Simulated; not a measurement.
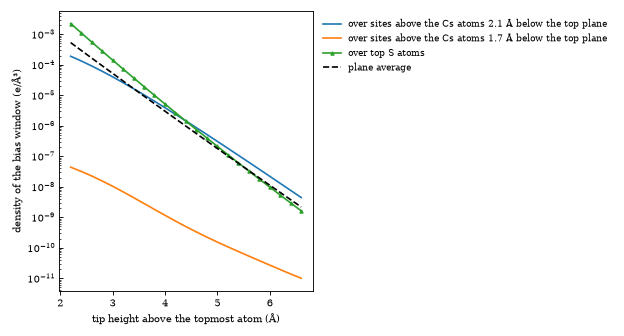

Approach curves over CsS(001) (Immm bulk, 9 atomic planes (those closer than 0.6 Å count as one), 12 Å, S-terminated) at a sample bias of −0.50 V.

Images follow the Tersoff–Hamann model: the current is the local density of the sample's states between the Fermi level and the bias, at the tip's centre. Bias windows are sharp sums over the levels of the k mesh.

Method: DFT PBEsol, scalar-relativistic, plane waves, PAW. Cutoff 420 eV, 11 × 9 k-points, Gaussian smearing 0.05 eV, dipole correction. The slab is a cut without reconstruction beyond its cell, at the source's lattice constants, with its lower half held fixed and the rest relaxed. Its faces differ (S on top, Cs below), so the slab is asymmetric; states at the Fermi level may come from the unlike faces. No spin polarisation. The run couldn't confirm all of its levels under its output density. The run warns that the functional's potential is rough in the thin density of the vacuum, where the tip is; weak contrasts and barriers may feel it.

Input file:

```yaml
crystal:
  lattice:
    - [5.232, 0.0, 0.0]
    - [0.0, 6.992, 0.0]
    - [0.0, 0.0, 32.3196991981]
  atoms:
    - { symbol: Cs, position: [0.5, 0.0, 0.3094088203] }
    - { symbol: Cs, position: [0.0, 0.5, 0.3280320998] }
    - { symbol: S, position: [0.5, 0.6505, 0.3930946058] }
    - { symbol: S, position: [0.5, 0.3495, 0.3930946058] }
    - { symbol: Cs, position: [0.0, 0.5, 0.4581571025] }
    - { symbol: Cs, position: [0.5, 0.0, 0.4767803914] }
    - { symbol: S, position: [0.0, 0.1506313962, 0.5333991104] }
    - { symbol: S, position: [0.0, 0.8493686038, 0.5333991104] }
    - { symbol: Cs, position: [0.5, 0.0, 0.5996327621] }
    - { symbol: Cs, position: [0.0, 0.5, 0.6129751898] }
    - { symbol: S, position: [0.5, 0.6433038095, 0.6656141472] }
    - { symbol: S, position: [0.5, 0.3566961905, 0.6656141472] }
basis:
  ecutwfc: 420
  fft_grid_basis: typed
kpoints:
  mp_grid: { grid: [11, 9, 1] }
hamiltonian:
  xc: pbesol
scf:
  occupations: { method: gaussian, width: 0.05 }
output:
  forces: true
  eigenvalues: true
  band_densities:
    - { e_range: [-2.0, -1.0] }
    - { e_range: [-1.0, -0.5] }
    - { e_range: [-0.5, -0.25] }
    - { e_range: [-0.25, 0.0] }
    - { e_range: [0.0, 0.25] }
    - { e_range: [0.25, 0.5] }
    - { e_range: [0.5, 1.0] }
    - { e_range: [1.0, 1.5] }
  band_residual_tolerance: 1.0e-05
  write_potential: true
  elf: true
  write_density: true
  volumetric_format: npy
efield:
  axis: 3
  dipole_correction: true
  ramp_width: 0.04
checkpoint:
  read: start.run
  write: ck
  compress: false
  write_wavefunctions: false
  write_every: 100000
```

Launched as:

```sh
dft run input.yaml --threads 1 --pin off --max-ram 2211MiB --backend cpu --events-out ev --progress --plain --runs-dir out
```

This last single point, started from the relaxation's saved density, took 13 min on 1 thread of Arm Neoverse N1, on a shared host, peak memory 1.8 GiB.

**How fast does the current decay, and what apparent barrier height does that imply?**

Near 4 Å the plane average falls as exp(−2.84 z/Å), a factor of 17 per ångström, which gives an apparent barrier of 7.7 eV (0.952 eV Å² times the slope squared). The vacuum level lies 5.56 eV above zero bias. The apparent barrier is above 5.56 eV. At 4 Å the 0.25 eV of states nearest the highest filled state carry 74 % of the density. The value exceeds even the 6.06 eV between the vacuum level and the deepest states of the window, so their depth alone doesn't explain it. States away from the zone centre decay faster, since their momentum along the surface adds to the barrier, and that may account for the rest.
